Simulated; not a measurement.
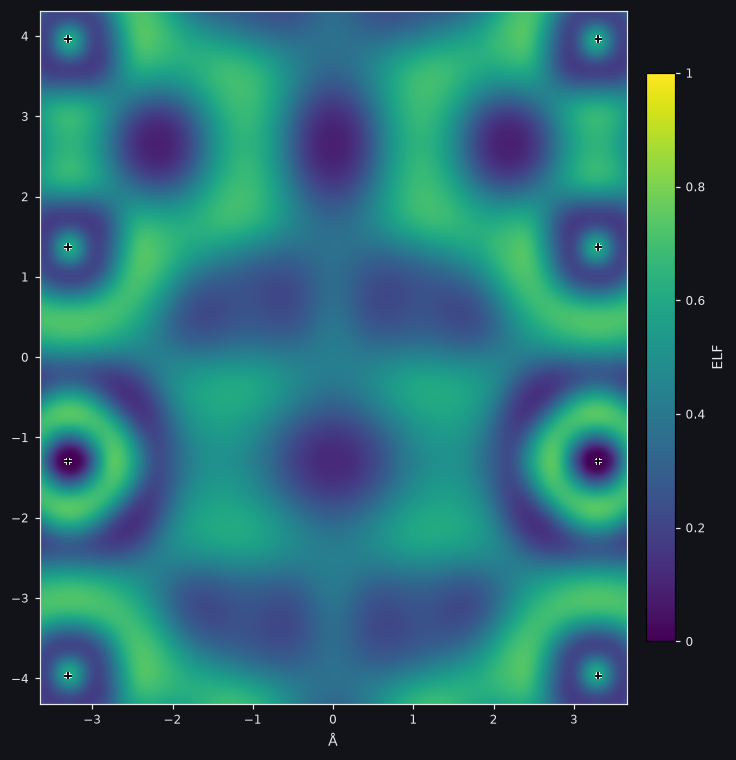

The electron localisation function on a plane through atoms (crosses mark nuclei in the plane).

All numbers below come from an electronic-structure code, DFT r2SCAN, scalar-relativistic, plane waves, PAW.

Candidates:
A. AlRu (slab), a = 2.98 Å, b = 4.22 Å, c = 25.55 Å, α = 90.00°, β = 90.00°, γ = 90.00°. Computed without spin polarisation.
B. Si₂W, a = 4.58 Å, b = 4.58 Å, c = 6.61 Å, α = 90.00°, β = 90.00°, γ = 120.00°. Space group P6₂22; a cell that goes back to a database of computed crystals (as listed there, or changed since), not necessarily the ambient phase.

Question: Which candidate gave the map?

Answer: Candidate B: Si₂W on the (110) plane of the conventional cell, which holds Si and W.

Of two timed runs behind this (inputs of 9 to 12 atoms), the shorter took 95 s of wall time and the longer 2 min, on 2 threads of Arm Neoverse V2 or Intel Xeon 6975P-C (Granite Rapids). The hosts were shared with other jobs. The program was a development build.
